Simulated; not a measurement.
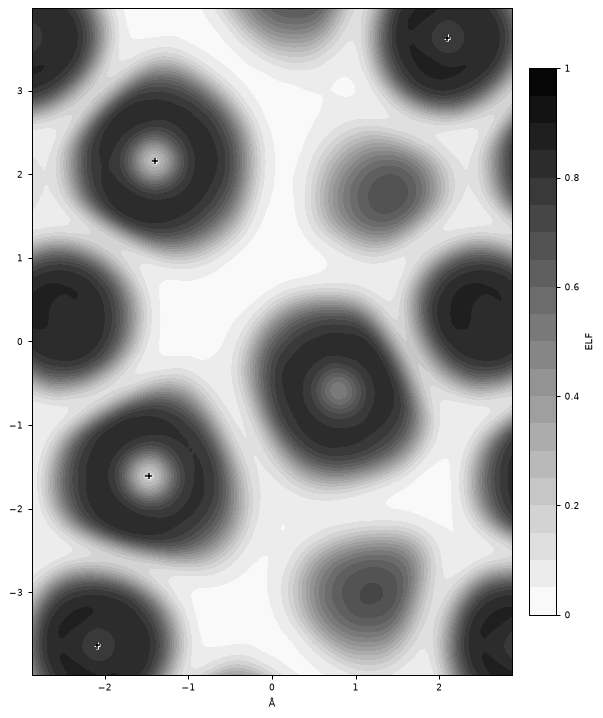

The ELF on a plane through atoms (crosses mark nuclei in the plane).

Method: DFT LDA, scalar-relativistic, plane waves, PAW.

Candidates:
A. Ta$_{2}$O$_{5}$, a = 12.73 Å, b = 4.82 Å, c = 5.47 Å, α = 90.00°, β = 104.20°, γ = 90.00°. Space group C2/c.
B. HfO$_{2}$, a = 5.05 Å, b = 5.14 Å, c = 5.22 Å, α = 90.00°, β = 99.58°, γ = 90.00°. Space group P2₁/c.

Which candidate gave the map?

Answer. Candidate B: HfO$_{2}$ on the (011̄) plane of the conventional cell, which holds Hf and O. Hf–O (2.12 Å): the ELF peaks at about 0.85 in the valence shell of O, 0.6 Å from its nucleus, and drops to about 0.20 between the two atoms; no localised pair shows between them.

Cost: of two timed runs behind this (LDA cell relaxation; inputs of 12 to 14 atoms), the shorter needed 28 s of wall time and the longer 2.3 min, on 4 threads of virtual AMD Turin (Zen 5). The hosts were shared, and the program was a development build.
